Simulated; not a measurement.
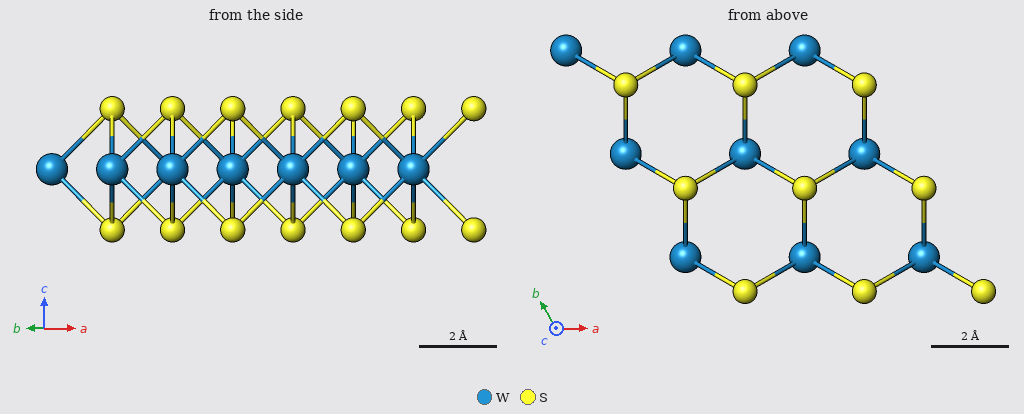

A ball-and-stick picture of a periodic sheet, seen from the side and from above. The surface normal points up in side views; the vacuum is left out. 3×3 cells are drawn in the plane, with atoms at the edges repeated.

The cell holds 1 W, 2 S.

With which atoms do the two faces end?

The top face ends in S, the bottom face in S. The two faces are alike.

How far does the slab extend along the normal?

About 3.2 Å from the lowest to the highest atom.

Name the atomic layers in order from the top face down.

Three planes: S / W / S.

Describe the bonded network.

The neighbours of W are six S in a trigonal prismatic arrangement at about 2.4 Å. S bonds to three W in a trigonal pyramidal arrangement at about 2.4 Å. Some metal-metal contacts may not be counted. The contacts within bonding distance build WS2 layers parallel to the surface.

The cell started as a structure listed in the Materials Project. Later steps of the study changed the cell or its atoms. It was the input of a calculation with the program.

Cost: the run behind this (3 atoms in its input, 3 SCF iterations) took 49 s on one thread of AMD EPYC (Zen 3), with a peak memory of 0.66 GiB. The host was shared with other jobs. The program was a development build.
